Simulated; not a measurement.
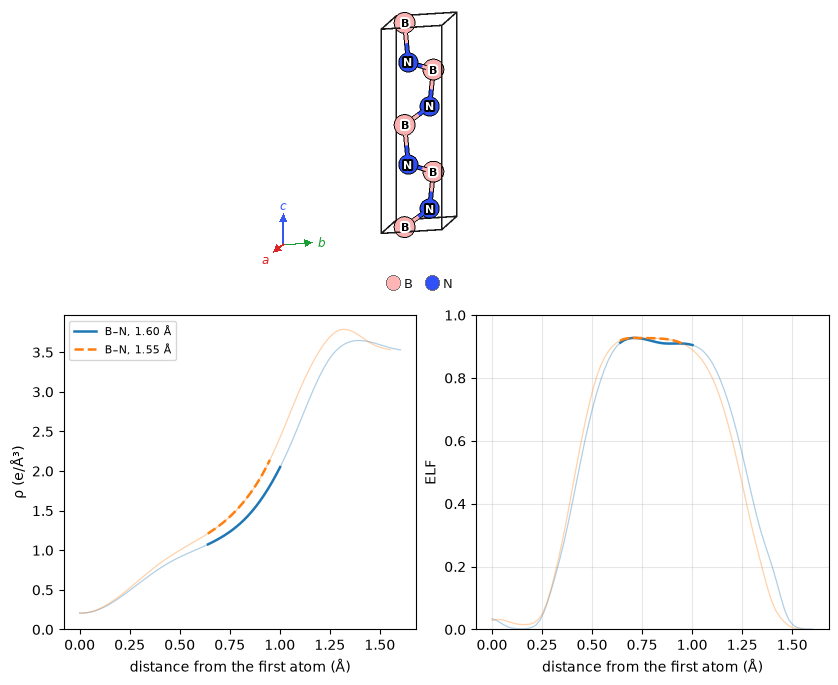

*BN. Valence electron density and ELF along straight lines between neighbouring atoms. Thin, pale parts lie inside the atomic spheres. The structure is drawn too.*

Space group P2₁; a cell that goes back to a database of computed crystals (as listed there, or changed since), not necessarily the ambient phase; not relaxed (largest force 2.0 eV/Å).

Level of theory: DFT r2SCAN, scalar-relativistic, plane waves, PAW.

The density is the valence pseudo-density of a PAW calculation; it isn't the true density close to the nuclei.

**What can be read from the curves?**

B–N (1.60 Å): ρ at the midpoint is about 1.3 e/Å³; the ELF peaks at about 0.95 between the atoms; a polar covalent bond.
B–N (1.55 Å): ρ is about 1.5 e/Å³ halfway; the ELF peaks at about 0.95 between the atoms: a shared but strongly polarised pair.

Timing: the r2SCAN single point behind this (8 atoms in its input) took 14 s on 2 threads of Intel Xeon 6975P-C (Granite Rapids), with a peak memory of 0.71 GiB. The host was shared, so the time is rough. The program was a development build.
